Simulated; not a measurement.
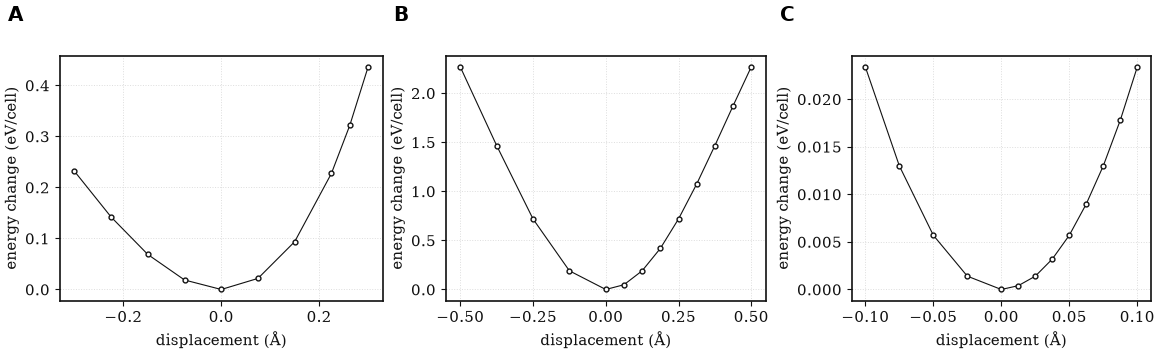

Each panel shows the energy change against displacement for one of these solids: BN, F-43m (No. 216), 6.0 Å³/atom, moved element N, direction [0.0, 1.0, 0.0]; InSb, F-43m (No. 216), 34.0 Å³/atom, moved element Sb, direction [0.57735, 0.57735, 0.57735]; MgO, Fm-3m (No. 225), 9.7 Å³/atom, moved element O, direction [0.0, 0.0, -1.0].

Computed with an electronic-structure code: all atoms of one element of a crystal moved along a line, all else fixed, by plane-wave density functional theory with PAW datasets, free energies less that of the undisturbed cell, pressure positive in compression; scalar-relativistic. Level: PBE, no spin polarisation.

### Which panel belongs to which solid?

A is InSb (energy change from 0.0000 eV/cell to 0.4363 eV/cell); B is BN (energy change from 0.00 eV/cell to 2.27 eV/cell); C is MgO (energy change from 0.0000 eV/cell to 0.0234 eV/cell).

For BN, limits of the calculation: coarse k mesh; cutoff under the advised one; reference crystal is not relaxed.

For InSb, limits of the calculation: reference crystal is not relaxed.

For MgO, limits of the calculation: coarse k mesh; cutoff under the advised one; reference crystal is not relaxed.

Time and hardware: 28 of the runs behind this (PBE single point; inputs of 2 atoms) needed 0.88 to 59 s of wall time each (median 1.4 s), on one thread of Intel Xeon at 2.5 GHz (Skylake/Cascade Lake). The hosts were shared with other jobs. The program was a development build.
